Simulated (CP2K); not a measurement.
# La2O3 (P-62m) in CP2K: settings compared

Aim: see how the results for La2O3 move with the level of theory and the settings. Levels: LDA, PBEsol, r2SCAN. Tasks: band structure.

Everything below comes from runs of CP2K 2026.2. Logs are shortened: lines on timing, memory, paths and dates and some standing lists are left out, and cuts for length are marked.

### 1 The crystal as given

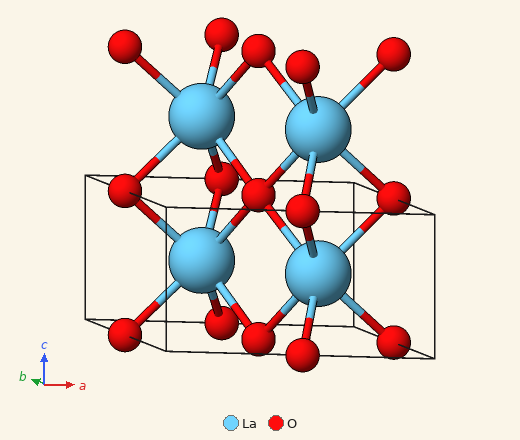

The structure, seen slightly off an axis (lanthanum blue, oxygen red).

The cell comes from a database or a generator and needn't be the stable form of this composition.

### 2 Band structure, LDA

The input, la2o3_bands.inp:

```
&GLOBAL
  PROJECT la2o3_bands
  RUN_TYPE ENERGY_FORCE
  PRINT_LEVEL LOW
&END GLOBAL
&FORCE_EVAL
  METHOD QS
  STRESS_TENSOR ANALYTICAL
  &DFT
    BASIS_SET_FILE_NAME BASIS_MOLOPT_UCL
    BASIS_SET_FILE_NAME BASIS_MOLOPT_UZH
    POTENTIAL_FILE_NAME GTH_POTENTIALS
    &MGRID
      CUTOFF 600
      REL_CUTOFF 60
      NGRIDS 4
    &END MGRID
    &QS
      METHOD GPW
      EPS_DEFAULT 1.0E-10
    &END QS
    &KPOINTS
      SCHEME MONKHORST-PACK 5 5 8
      GAMMA_CENTERED T
      SYMMETRY T
      SYMMETRY_BACKEND SPGLIB
    &END KPOINTS
    &SCF
      SCF_GUESS ATOMIC
      EPS_SCF 1.0E-6
      MAX_SCF 100
      ADDED_MOS 26
      CHOLESKY OFF
      EPS_EIGVAL 1.0E-7
      &DIAGONALIZATION ON
        ALGORITHM STANDARD
      &END DIAGONALIZATION
      &MIXING ON
        METHOD BROYDEN_MIXING
        ALPHA 0.4
        BETA 1.5
        NBUFFER 8
      &END MIXING
      &SMEAR ON
        METHOD FERMI_DIRAC
        ELECTRONIC_TEMPERATURE [K] 580.226
      &END SMEAR
    &END SCF
    &XC
      &XC_FUNCTIONAL
        &LDA_X
        &END LDA_X
        &LDA_C_PW
        &END LDA_C_PW
      &END XC_FUNCTIONAL
    &END XC
    &PRINT
      &KPOINTS ON
      &END KPOINTS
      &MULLIKEN ON
      &END MULLIKEN
      &MO ON
        ENERGIES T
        OCCUPATION_NUMBERS T
        &EACH
          QS_SCF 0
        &END EACH
        ADD_LAST NUMERIC
      &END MO
      &LOWDIN ON
      &END LOWDIN
      &HIRSHFELD ON
        SHAPE_FUNCTION DENSITY
      &END HIRSHFELD
      &BAND_STRUCTURE
        FILE_NAME bands.bs
        ADDED_MOS 4
        &KPOINT_SET
          UNITS B_VECTOR
          NPOINTS 8
          SPECIAL_POINT GAMMA 0.00000000 0.00000000 0.00000000
          SPECIAL_POINT M 0.50000000 0.00000000 0.00000000
          SPECIAL_POINT K 0.33333333 0.33333333 0.00000000
          SPECIAL_POINT GAMMA 0.00000000 0.00000000 0.00000000
          SPECIAL_POINT A 0.00000000 0.00000000 0.50000000
          SPECIAL_POINT L 0.50000000 0.00000000 0.50000000
          SPECIAL_POINT H 0.33333333 0.33333333 0.50000000
          SPECIAL_POINT A 0.00000000 0.00000000 0.50000000
        &END KPOINT_SET
        &KPOINT_SET
          UNITS B_VECTOR
          NPOINTS 8
          SPECIAL_POINT L 0.50000000 0.00000000 0.50000000
          SPECIAL_POINT M 0.50000000 0.00000000 0.00000000
        &END KPOINT_SET
        &KPOINT_SET
          UNITS B_VECTOR
          NPOINTS 8
          SPECIAL_POINT K 0.33333333 0.33333333 0.00000000
          SPECIAL_POINT H 0.33333333 0.33333333 0.50000000
        &END KPOINT_SET
      &END BAND_STRUCTURE
    &END PRINT
  &END DFT
  &SUBSYS
    &CELL
      A 6.2667802772 0.0000000000 0.0000000000
      B -3.1333901386 5.4271909200 0.0000000000
      C 0.0000000000 0.0000000000 3.2997660000
      PERIODIC XYZ
    &END CELL
    &COORD
      SCALED
      La  0.6666666667 0.3333333333 0.5000000000
      La  0.3333333333 0.6666666667 0.5000000000
      O   0.5080139900 0.0000000000 0.0000000000
      O   0.0000000000 0.5080139900 0.0000000000
      O   0.4919860100 0.4919860100 0.0000000000
    &END COORD
    &KIND La
      BASIS_SET TZVP-MOLOPT-SR-GTH-q11
      POTENTIAL GTH-PADE-q11
    &END KIND
    &KIND O
      BASIS_SET TZVP-MOLOPT-PBE-GTH-q6
      POTENTIAL GTH-PADE-q6
    &END KIND
    &PRINT
      &ATOMIC_COORDINATES ON
      &END ATOMIC_COORDINATES
      &CELL ON
      &END CELL
    &END PRINT
  &END SUBSYS
  &PRINT
    &FORCES ON
    &END FORCES
    &STRESS_TENSOR ON
    &END STRESS_TENSOR
  &END PRINT
&END FORCE_EVAL
```

Potentials or basis: GTH_POTENTIALS La GTH-PADE-q11, O GTH-PADE-q6; TZVP-MOLOPT-SR-GTH, TZVP-MOLOPT-PBE-GTH basis.

Launch:

```bash
> OMP_NUM_THREADS=1 mpirun -n 3 cp2k.psmp -i la2o3_bands.inp -o la2o3_bands.out
```

la2o3_bands.out:

```text

 CP2K| version string:                                       CP2K version 2026.2
 CP2K| Input file name                                           la2o3_bands.inp

 GLOBAL| Force Environment number                                              1
 GLOBAL| Basis set file name                                    BASIS_MOLOPT_UCL
 GLOBAL| Potential file name                                      GTH_POTENTIALS
 GLOBAL| MM Potential file name                                     MM_POTENTIAL
 GLOBAL| Coordinate file name                                      __STD_INPUT__
 GLOBAL| Method name                                                        CP2K
 GLOBAL| Project name                                                la2o3_bands
 GLOBAL| Run type                                                   ENERGY_FORCE
 GLOBAL| FFT library                                                       FFTW3
 GLOBAL| Diagonalization library                                       ScaLAPACK
 GLOBAL| Cholesky decomposition library                                ScaLAPACK
 GLOBAL| DGEMM library                                                      BLAS
 GLOBAL| Direct generalized diagonalization requested                          F
 GLOBAL| Matrix multiplication library                                 ScaLAPACK
 GLOBAL| Global print level                                                  LOW
 GLOBAL| Total number of message passing processes                             3
 GLOBAL| Number of threads for this process                                    1
 GLOBAL| CPU model name                                 Intel(R) Xeon(R) 6975P-C

 CELL| Volume [angstrom^3]:                                           112.228384
 CELL| Vector a [angstrom]:       6.267     0.000     0.000   |a| =     6.266780
 CELL| Vector b [angstrom]:      -3.133     5.427     0.000   |b| =     6.266780
 CELL| Vector c [angstrom]:       0.000     0.000     3.300   |c| =     3.299766
 CELL| Angle (b,c), alpha [degree]:                                    90.000000
 CELL| Angle (a,c), beta  [degree]:                                    90.000000
 CELL| Angle (a,b), gamma [degree]:                                   120.000000
 CELL| Numerically orthorhombic:                                              NO
 CELL| Periodicity                                                           XYZ

 CELL_REF| Volume [angstrom^3]:                                       112.228384
 CELL_REF| Vector a [angstrom     6.267     0.000     0.000   |a| =     6.266780
 CELL_REF| Vector b [angstrom    -3.133     5.427     0.000   |b| =     6.266780
 CELL_REF| Vector c [angstrom     0.000     0.000     3.300   |c| =     3.299766
 CELL_REF| Angle (b,c), alpha [degree]:                                90.000000
 CELL_REF| Angle (a,c), beta  [degree]:                                90.000000
 CELL_REF| Angle (a,b), gamma [degree]:                               120.000000
 CELL_REF| Numerically orthorhombic:                                          NO
 CELL_REF| Periodicity                                                       XYZ

[... 882 lines left out ...]
       2     La       1          9.318028                              1.681972
       3     O        2          7.121311                             -1.121311
       4     O        2          7.121311                             -1.121311
       5     O        2          7.121311                             -1.121311
 # Total charge                             40.000000                  0.000000

 !-----------------------------------------------------------------------------!

 !-----------------------------------------------------------------------------!
                           Hirshfeld Charges

  #Atom  Element  Kind  Ref Charge     Population                    Net charge
      1       La     1      11.000         10.438                         0.562
      2       La     1      11.000         10.438                         0.562
      3       O      2       6.000          6.375                        -0.375
      4       O      2       6.000          6.375                        -0.375
      5       O      2       6.000          6.375                        -0.375

  Total Charge                                                           -0.000
 !-----------------------------------------------------------------------------!

 LOWDIN POPULATION ANALYSIS

 #  Atom  Element  Kind  Atomic population                           Net charge
       1     La       1         10.932877                              0.067123
       2     La       1         10.932877                              0.067123
       3     O        2          6.052812                             -0.052812
       4     O        2          6.037358                             -0.037358
       5     O        2          6.044076                             -0.044076
 # Total charge                             40.000000                  0.000000

 KPOINTS| Band Structure Calculation
 KPOINTS| Number of k-point sets                                               3
 KPOINTS| Number of added MOs/bands                                            4
 KPOINTS| Number of k-points in set    1                                      57
 KPOINTS| In units of b-vector [2pi/Bohr]
 KPOINTS| Special point     1       GAMMA     0.000000     0.000000     0.000000
 KPOINTS| Special point     2           M     0.500000     0.000000     0.000000
 KPOINTS| Special point     3           K     0.333333     0.333333     0.000000
 KPOINTS| Special point     4       GAMMA     0.000000     0.000000     0.000000
 KPOINTS| Special point     5           A     0.000000     0.000000     0.500000
 KPOINTS| Special point     6           L     0.500000     0.000000     0.500000
 KPOINTS| Special point     7           H     0.333333     0.333333     0.500000
 KPOINTS| Special point     8           A     0.000000     0.000000     0.500000
 KPOINTS| Number of k-points in set    2                                       9
 KPOINTS| In units of b-vector [2pi/Bohr]
 KPOINTS| Special point     1           L     0.500000     0.000000     0.500000
 KPOINTS| Special point     2           M     0.500000     0.000000     0.000000
 KPOINTS| Number of k-points in set    3                                       9
 KPOINTS| In units of b-vector [2pi/Bohr]
 KPOINTS| Special point     1           K     0.333333     0.333333     0.000000
 KPOINTS| Special point     2           H     0.333333     0.333333     0.500000

 ENERGY| Total FORCE_EVAL ( QS ) energy [hartree]           -111.939396201099314

 FORCES| Atomic forces [hartree/bohr]
 FORCES|   Atom     x               y               z               |f|
 FORCES|      1  2.58023238E-09 -1.67044830E-09  8.50149876E-14   3.07375937E-09
 FORCES|      2 -3.44273796E-09  6.99079508E-09  9.38376644E-14   7.79253877E-09
 FORCES|      3 -1.04995361E-03  9.18817834E-10  7.69539124E-15   1.04995361E-03
 FORCES|      4  5.24981682E-04 -9.09287470E-04 -7.95523363E-15   1.04995689E-03
 FORCES|      5  5.24977311E-04  9.09289055E-04 -5.40192036E-15   1.04995608E-03
 FORCES| Sum     4.51705509E-09  7.82408013E-09  1.73190889E-13
 FORCES| Total atomic force                                       9.03437970E-09

 STRESS| Analytical stress tensor [bar]
 STRESS|                        x                   y                   z
 STRESS|      x       -3.71595747847E+03  -4.12946725405E-02   6.24593666666E-09
 STRESS|      y       -4.12946725405E-02  -3.71598965362E+03  -7.88167445031E-10
 STRESS|      z        6.24593666666E-09  -7.88167445031E-10  -3.85878933516E+04
 STRESS| 1/3 Trace                                            -1.53399468279E+04
 STRESS| Determinant                                          -5.32839364141E+11

 STRESS| Eigenvectors and eigenvalues of the analytical stress tensor [bar]
 STRESS|                        1                   2                   3
 STRESS| Eigenvalues  -3.85878933516E+04  -3.71601788376E+03  -3.71592924833E+03
 STRESS|      x          -0.000000000000      0.564355578570      0.825531817035
 STRESS|      y           0.000000000000      0.825531817035     -0.564355578570
 STRESS|      z           1.000000000000      0.000000000000      0.000000000000
```

Run time: 83 s. Hardware: 3 MPI ranks of Intel Xeon 6975P-C (Granite Rapids), shared host.

Results:

| Property | Result |
| --- | --- |
| Free energy | -3046.0259 eV |
| Pressure | -1.5 GPa |
| Largest force | 0.054 eV/Å |
| Band gap on the k mesh | 1.34 eV, indirect (least direct gap 1.75 eV) |
| Band gap along the path | 1.34 eV, indirect (least direct gap 1.75 eV) |
| Mulliken charges | La +1.68; O -1.12 e |
| Hirshfeld charges | La +0.56; O -0.38 e |

Forces in eV/Å, atoms in the order of the input:
```
La   0.000  0.000  0.000
La   0.000  0.000  0.000
O   -0.054  0.000  0.000
O    0.027 -0.047  0.000
O    0.027  0.047  0.000
```

Stress tensor (GPa, compression positive):
```
-0.37  0.00  0.00
 0.00 -0.37  0.00
 0.00  0.00 -3.86
```

Levels at the corners of the path, in eV from the valence-band top:
| point | band 16 | band 17 | band 18 | band 19 | band 20 | band 21 | band 22 | band 23 | band 24 | band 25 |
| --- | --- | --- | --- | --- | --- | --- | --- | --- | --- | --- |
| Γ | -1.88 | -0.91 | -0.91 | -0.56 | -0.41 | 1.34 | 3.80 | 4.84 | 4.84 | 6.19 |
| M | -1.68 | -1.58 | -1.08 | -1.06 | -0.85 | 2.66 | 3.74 | 4.72 | 5.18 | 5.82 |
| K | -1.39 | -1.39 | -1.27 | -1.27 | -0.88 | 3.27 | 3.27 | 4.53 | 5.83 | 5.88 |
| Γ | -1.88 | -0.91 | -0.91 | -0.56 | -0.41 | 1.34 | 3.80 | 4.84 | 4.84 | 6.19 |
| A | -1.50 | -1.05 | -1.05 | -0.18 | 0.00 | 4.44 | 4.44 | 5.09 | 5.73 | 5.73 |
| L | -1.81 | -1.62 | -1.28 | -0.58 | -0.53 | 4.26 | 5.43 | 5.95 | 6.27 | 6.52 |
| H | -1.71 | -1.71 | -1.69 | -0.59 | -0.59 | 4.43 | 5.59 | 5.59 | 6.69 | 6.69 |
| A | -1.50 | -1.05 | -1.05 | -0.18 | 0.00 | 4.44 | 4.44 | 5.09 | 5.73 | 5.73 |
| L | -1.81 | -1.62 | -1.28 | -0.58 | -0.53 | 4.26 | 5.43 | 5.95 | 6.27 | 6.52 |
| M | -1.68 | -1.58 | -1.08 | -1.06 | -0.85 | 2.66 | 3.74 | 4.72 | 5.18 | 5.82 |
| K | -1.39 | -1.39 | -1.27 | -1.27 | -0.88 | 3.27 | 3.27 | 4.53 | 5.83 | 5.88 |
| H | -1.71 | -1.71 | -1.69 | -0.59 | -0.59 | 4.43 | 5.59 | 5.59 | 6.69 | 6.69 |

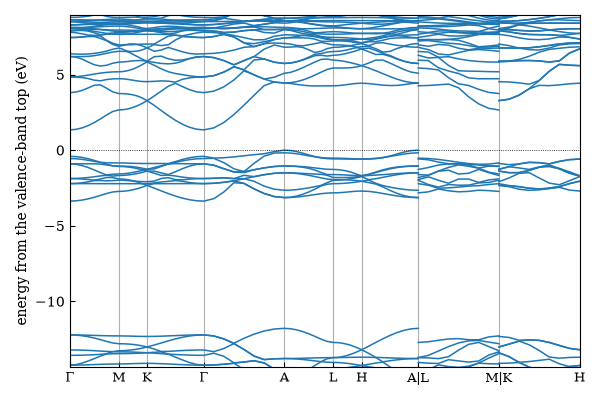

Bands along the path. Deeper bands lie below the picture.

Caveat: Mulliken charges move with the basis; spin-orbit coupling is left out, which moves the levels of the heavy elements; the basis of atomic orbitals isn't converged, which shifts pressures, moduli and gaps.

### 3 Band structure, PBEsol

Edit la2o3_bands.inp of step 2 so:

```diff
@@ -15,3 +15,3 @@
       REL_CUTOFF 60
-      NGRIDS 4
+      NGRIDS 5
     &END MGRID
@@ -45,3 +45,3 @@
         METHOD FERMI_DIRAC
-        ELECTRONIC_TEMPERATURE [K] 580.226
+        ELECTRONIC_TEMPERATURE [K] 300.557
       &END SMEAR
@@ -50,6 +50,6 @@
       &XC_FUNCTIONAL
-        &LDA_X
-        &END LDA_X
-        &LDA_C_PW
-        &END LDA_C_PW
+        &GGA_X_PBE_SOL
+        &END GGA_X_PBE_SOL
+        &GGA_C_PBE_SOL
+        &END GGA_C_PBE_SOL
       &END XC_FUNCTIONAL
@@ -79,3 +79,3 @@
           UNITS B_VECTOR
-          NPOINTS 8
+          NPOINTS 10
           SPECIAL_POINT GAMMA 0.00000000 0.00000000 0.00000000
@@ -91,3 +91,3 @@
           UNITS B_VECTOR
-          NPOINTS 8
+          NPOINTS 10
           SPECIAL_POINT L 0.50000000 0.00000000 0.50000000
@@ -97,3 +97,3 @@
           UNITS B_VECTOR
-          NPOINTS 8
+          NPOINTS 10
           SPECIAL_POINT K 0.33333333 0.33333333 0.00000000
@@ -106,5 +106,4 @@
     &CELL
-      A 6.2667802772 0.0000000000 0.0000000000
-      B -3.1333901386 5.4271909200 0.0000000000
-      C 0.0000000000 0.0000000000 3.2997660000
+      ABC 6.2667802772 6.2667802772 3.2997660000
+      ALPHA_BETA_GAMMA 90.0000000000 90.0000000000 120.0000000000
       PERIODIC XYZ
@@ -112,8 +111,7 @@
     &COORD
-      SCALED
-      La  0.6666666667 0.3333333333 0.5000000000
-      La  0.3333333333 0.6666666667 0.5000000000
-      O   0.5080139900 0.0000000000 0.0000000000
-      O   0.0000000000 0.5080139900 0.0000000000
-      O   0.4919860100 0.4919860100 0.0000000000
+      La  3.1333901389 1.8090636398 1.6498830000
+      La  -0.0000000003 3.6181272802 1.6498830000
+      O   3.1836120531 0.0000000000 0.0000000000
+      O   -1.5918060265 2.7570889138 0.0000000000
+      O   1.5415841121 2.6701020062 0.0000000000
     &END COORD
@@ -121,3 +119,3 @@
       BASIS_SET TZVP-MOLOPT-SR-GTH-q11
-      POTENTIAL GTH-PADE-q11
+      POTENTIAL GTH-PBE-q11
     &END KIND
@@ -125,3 +123,4 @@
       BASIS_SET TZVP-MOLOPT-PBE-GTH-q6
-      POTENTIAL GTH-PADE-q6
+      POTENTIAL GTH-PBE-q6
+      POTENTIAL_FILE_NAME POTENTIAL_UZH
     &END KIND
```

Potentials or basis: GTH_POTENTIALS La GTH-PBE-q11; POTENTIAL_UZH O GTH-PBE-q6; TZVP-MOLOPT-SR-GTH, TZVP-MOLOPT-PBE-GTH basis.

Launch:

```bash
> OMP_NUM_THREADS=1 mpirun -n 3 cp2k.psmp -i la2o3_bands.inp -o la2o3_bands.out
```

Wall time 61 s (3 MPI ranks of Intel Xeon 6975P-C (Granite Rapids), shared host).

Results (log left out):

```yaml
Free_energy: -3035.5530 eV
Pressure: 0.9 GPa
Largest_force: 0.005 eV/Å
Band_gap_on_the_k_mesh: 1.37 eV, indirect (least direct gap 1.81 eV)
Band_gap_along_the_path: 1.37 eV, indirect (least direct gap 1.81 eV)
Mulliken_charges: La +1.70; O -1.13 e
Hirshfeld_charges: La +0.57; O -0.38 e
```

Forces in eV/Å, atoms in the order of the input:
```
La   0.000  0.000  0.000
La   0.000  0.000  0.000
O   -0.005  0.000  0.000
O    0.003 -0.005  0.000
O    0.003  0.005  0.000
```

Stress tensor (GPa, compression positive):
```
 1.75  0.00  0.00
 0.00  1.75  0.00
 0.00  0.00 -0.68
```

Levels at the corners of the path, in eV from the valence-band top:
```tsv
point	band 16	band 17	band 18	band 19	band 20	band 21	band 22	band 23	band 24	band 25
Γ	-1.92	-0.95	-0.95	-0.62	-0.44	1.37	3.88	4.77	4.77	6.26
M	-1.73	-1.62	-1.12	-1.11	-0.89	2.65	3.77	4.80	5.15	5.81
K	-1.43	-1.43	-1.32	-1.32	-0.93	3.26	3.26	4.65	5.79	5.89
Γ	-1.92	-0.95	-0.95	-0.62	-0.44	1.37	3.88	4.77	4.77	6.26
A	-1.53	-1.11	-1.11	-0.23	0.00	4.48	4.48	5.18	5.65	5.65
L	-1.85	-1.65	-1.34	-0.61	-0.59	4.36	5.46	5.90	6.29	6.40
H	-1.76	-1.76	-1.72	-0.64	-0.64	4.54	5.59	5.59	6.67	6.67
A	-1.53	-1.11	-1.11	-0.23	0.00	4.48	4.48	5.18	5.65	5.65
L	-1.85	-1.65	-1.34	-0.61	-0.59	4.36	5.46	5.90	6.29	6.40
M	-1.73	-1.62	-1.12	-1.11	-0.89	2.65	3.77	4.80	5.15	5.81
K	-1.43	-1.43	-1.32	-1.32	-0.93	3.26	3.26	4.65	5.79	5.89
H	-1.76	-1.76	-1.72	-0.64	-0.64	4.54	5.59	5.59	6.67	6.67
```

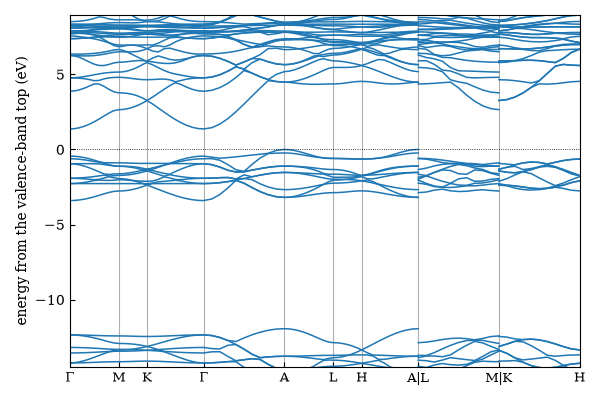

Bands along the path. Deeper bands lie below the picture.

Caveat: Mulliken charges move with the basis; the potentials were made for another functional, which shifts forces and pressure; spin-orbit coupling is left out, which moves the levels of the heavy elements; the basis of atomic orbitals isn't converged, which shifts pressures, moduli and gaps.

[end of part 1 of 2]
